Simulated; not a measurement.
Structure data:

```
Bi Se
1.0
     4.22586    0.00000    0.00000
    -2.11293    3.65970    0.00000
     0.00000    0.00000   28.63599
Bi Se
6 9
Direct
  0.66667 0.33333 0.73413
  0.66667 0.33333 0.93253
  0.33333 0.66667 0.06747
  0.33333 0.66667 0.26587
  0.00000 0.00000 0.40080
  0.00000 0.00000 0.59920
  0.00000 0.00000 0.00000
  0.33333 0.66667 0.87837
  0.00000 0.00000 0.78830
  0.66667 0.33333 0.33333
  0.00000 0.00000 0.21170
  0.66667 0.33333 0.12163
  0.33333 0.66667 0.66667
  0.66667 0.33333 0.54503
  0.33333 0.66667 0.45497
```

### Summarise the structure in words.

It has the composition Bi$_{2}$Se$_{3}$. The structure has R-3m (No. 166) symmetry and a rhombohedral (trigonal R) lattice. Counting shared atoms by their share gives 6 Bi, 9 Se, or 15 atoms. The polyhedra are BiSe6 octahedra; they share corners and edges. Each Bi is bonded to six Se in a distorted octahedral arrangement at 2.89 to 3.11 Å. Se takes two kinds of site: 3a with six Bi in a distorted octahedral arrangement at 3.11 Å; 6c with three Bi in a trigonal pyramidal arrangement at 2.89 Å. The contacts within bonding distance build Bi2Se3 layers parallel to (001).

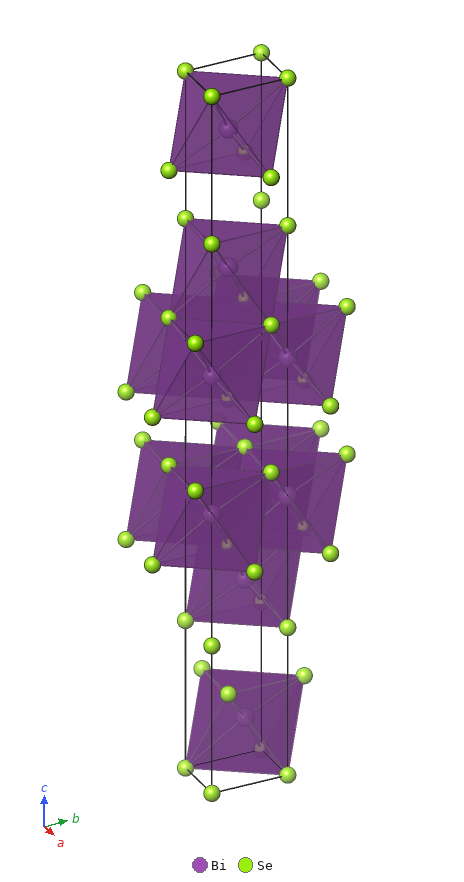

Polyhedral drawing of the structure, looking slightly off an axis. Thin lines show the conventional unit cell, with boundary atoms drawn in all their periodic places. Some neighbours outside the box are added. Colours: bismuth purple, selenium green.

The cell started as a structure as deposited in the Crystallography Open Database. The cell was then strained or its atoms displaced on purpose. It was run through an electronic-structure code as a DFT input.

Run time: a run of the calculation behind this (5 atoms in its input) took 11 s of wall time on 2 threads of Intel Xeon Platinum 8259CL (Skylake/Cascade Lake), with a peak memory of 0.64 GiB. The command was `dft run input.yaml --threads 2 --pin off --max-ram 6144MiB --backend cpu --events-out ev --progress --plain --runs-dir out`. The host was shared, so the time is rough. The program was a development build.
